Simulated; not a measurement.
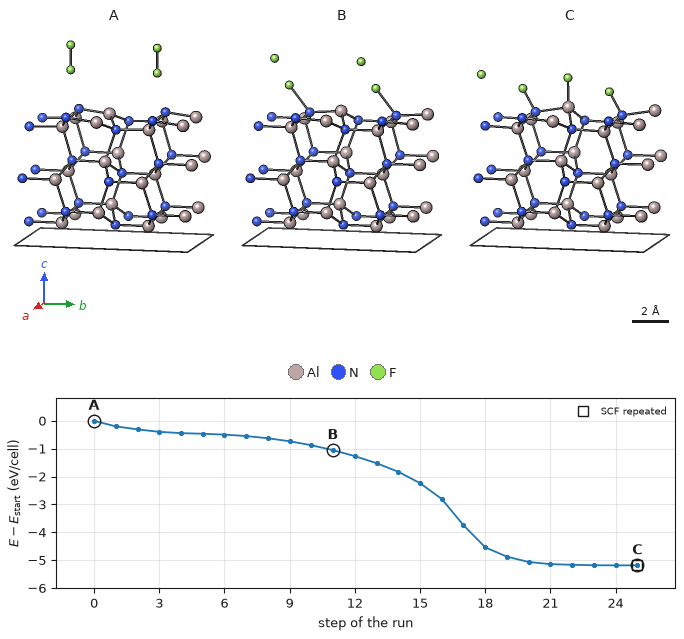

Frames of a constrained relaxation of a slab of composition Al6N6F (cut from the P6_3mc phase), marked on the history of the run. A ball-and-stick model of the 1 × 2 repeat of the cell, outlined in the plane, without the vacuum (origin shifted), seen slightly off an axis.

Case: 1 F2 a cell, upright, over a bridge Al-N site. The slab is the (1 0 0) face of AlN with F2 on it. 12 atoms are held fixed.

All numbers below come from DFT PBE+D3(BJ), scalar-relativistic, plane waves, PAW.

The input:
```yaml
crystal:
  lattice:
    - [6.2188310357, 0.0, 0.0]
    - [0.0, 4.978784563, 0.0]
    - [0.0, 0.0, 25.6983766019]
  atoms:
    - { symbol: Al, position: [0.5, 0.9984424903, 0.3113037109] }
    - { symbol: Al, position: [0.0, 0.9984424903, 0.3113037109] }
    - { symbol: "N", position: [0.5, 0.6165575097, 0.3113037109] }
    - { symbol: "N", position: [0.0, 0.6165575097, 0.3113037109] }
    - { symbol: Al, position: [0.75, 0.4984424903, 0.3462324131] }
    - { symbol: Al, position: [0.25, 0.4984424903, 0.3462324131] }
    - { symbol: "N", position: [0.75, 0.1165575097, 0.3462324131] }
    - { symbol: "N", position: [0.25, 0.1165575097, 0.3462324131] }
    - { symbol: Al, position: [0.75, 0.9984424903, 0.4160898175] }
    - { symbol: Al, position: [0.25, 0.9984424903, 0.4160898175] }
    - { symbol: "N", position: [0.75, 0.6165575097, 0.4160898175] }
    - { symbol: "N", position: [0.25, 0.6165575097, 0.4160898175] }
    - { symbol: Al, position: [0.0, 0.4965143249, 0.4491339441] }
    - { symbol: Al, position: [0.5, 0.4965143249, 0.4491339441] }
    - { symbol: "N", position: [0.0, 0.1162351766, 0.4500030914] }
    - { symbol: "N", position: [0.5, 0.1162351766, 0.4500030914] }
    - { symbol: Al, position: [0.0, 1.0043883715, 0.5234758757] }
    - { symbol: Al, position: [0.5, 1.0043883715, 0.5234758757] }
    - { symbol: "N", position: [0.0, 0.6226809239, 0.5209368327] }
    - { symbol: "N", position: [0.5, 0.6226809239, 0.5209368327] }
    - { symbol: Al, position: [0.25, 0.4727364369, 0.5456255407] }
    - { symbol: Al, position: [0.75, 0.4727364369, 0.5456255407] }
    - { symbol: "N", position: [0.25, 0.1199543139, 0.5539627989] }
    - { symbol: "N", position: [0.75, 0.1199543139, 0.5539627989] }
    - { symbol: F, position: [0.875, 1.0621713427, 0.6442408751] }
    - { symbol: F, position: [0.875, 1.0621713427, 0.6993066102] }
basis:
  ecutwfc: 420
kpoints:
  mp_grid: { grid: [3, 3, 1] }
hamiltonian:
  xc: pbe
  dispersion: d3bj
scf:
  occupations: { method: gaussian, width: 0.05 }
output:
  forces: true
  eigenvalues: true
relax:
  adjacent_minimum: "off"
  f_tol: 0.04
  max_steps: 100
  constraints: [{ sites: [0, 1, 2, 3, 4, 5, 6, 7, 8, 9, 10, 11] }]
efield:
  axis: 3
  dipole_correction: true
  ramp_width: 0.04
```

Launched with:
```bash
dft run input.yaml --threads 4 --pin off --max-ram 10240MiB --backend cpu --events-out ev --progress --plain --runs-dir out
```

What happens along the run?

After 24 accepted moves (25 points after the start) the energy has fallen by 5.184 eV per cell of the calculation. Largest force component: 2.3 eV/Å at the start, 0.033 eV/Å at the end. 1 step only repeated the SCF at the same geometry. The atom that moves furthest is F26 (3.46 Å at 57° to the normal (−c side)). By element the largest moves are F 3.46 Å, Al 0.42 Å, N 0.18 Å. The cell stays as it was. Among the contacts that change: Al22–F26 4.981 → 1.670 Å, F25–F26 1.415 → 2.480 Å, N24–F25 2.464 → 1.495 Å, Al22–N24 1.769 → 1.926 Å. New bonds form, among them: Al22–F26 (4.98 → 1.67 Å), N24–F25 (2.46 → 1.49 Å). Bonds break, among them: F25–F26 (1.42 → 2.48 Å). Among the angles between lasting bonds that change: N20–Al22–N24 116.4° → 101.4°, N19–Al22–N24 116.4° → 101.7°, Al14–N20–Al22 101.3° → 113.6°. From step 0 to 11: F26 moves most (1.60 Å), energy −1.051 eV per cell of the calculation. From step 11 to 25: F26 moves most (1.93 Å), energy −4.132 eV per cell of the calculation.

```
step  E − E(0), meV/atom  largest force component, eV/Å                         note
   0                0.00                         2.2678                             
   1               -7.57                         1.0848                             
   2              -11.74                         0.6221                             
   3              -15.11                         0.3308                             
   4              -16.94                         0.3407                             
   5              -17.77                         0.1047                             
   6              -18.95                         0.1903                             
   7              -20.95                         0.3004                             
   8              -24.00                         0.3504                             
   9              -28.17                         0.3621                             
  10              -33.60                         0.4167                             
  11              -40.44                         0.5421                             
  12              -48.64                         0.6941                             
  13              -58.40                         0.8879                             
  14              -70.23                         1.1395                             
  15              -85.84                         1.4867                             
  16             -107.72                         1.9735                             
  17             -143.83                         2.5103                             
  18             -174.43                         1.3417                             
  19             -187.36                         0.6712                             
  20             -194.71                         0.5341                             
  21             -197.66                         0.2893                             
  22             -198.62                         0.3736                             
  23             -199.22                         0.1426                             
  24             -199.37                         0.0320                             
  25             -199.37                         0.0327  same geometry, SCF repeated
```

Limits of the set-up: the periodic images lie only 5.0 Å apart, so the values are limited by the cell's size.

Time and hardware: the PBE+D3(BJ) relaxation behind this (26 atoms in its input) needed 6 min of wall time on 4 threads of Arm Neoverse V1, with a peak memory of 1.7 GiB. The host was shared, so the time is rough. The program was a development build.
